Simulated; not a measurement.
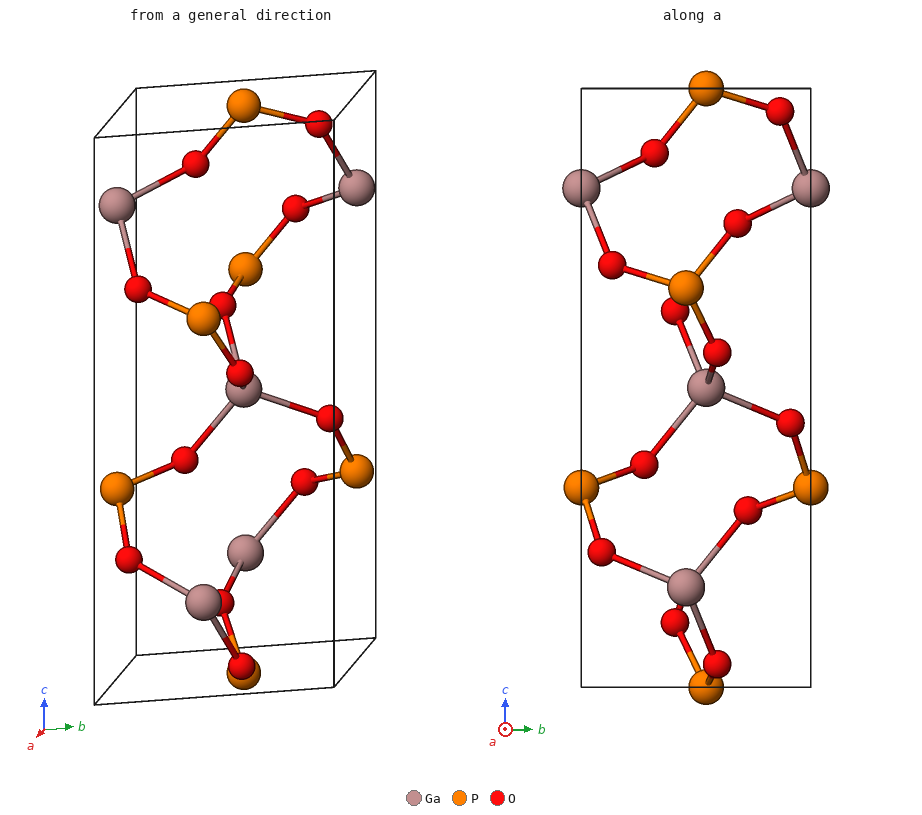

This ball-and-stick model is shown from a general direction and along the a axis. The conventional unit cell is drawn as a box.

The bonds drawn are Ga–O up to 2.30 Å, O–P up to 2.01 Å (cut-off distances).

### What ratio of elements does the structure have?

GaPO$_{4}$. The cell holds 3 Ga, 3 P, 12 O, counting shared atoms by their share.

### What are the crystal system and the lattice centring?

Primitive hexagonal lattice; the crystal system is trigonal.

### Name the space group.

P3_121 (No. 152), with Ga on 3b, P on 3a, O on 6c and O on 6c.

### What is the coordination of O?

Each O has one Ga and one P in a bent arrangement.

### In how many dimensions do the bonds extend?

The bonds build a three-dimensional framework.

The initial geometry was a structure listed in the Materials Project. The structure drawn was relaxed with DFT, r2SCAN, plane waves, PAW.

Run time: the r2SCAN relaxation behind this (18 atoms in its input) took 96 s of wall time on one NVIDIA H100 GPU, with 2 threads of AMD EPYC 7R13 (Zen 3). The host was shared, and the program was a development build.
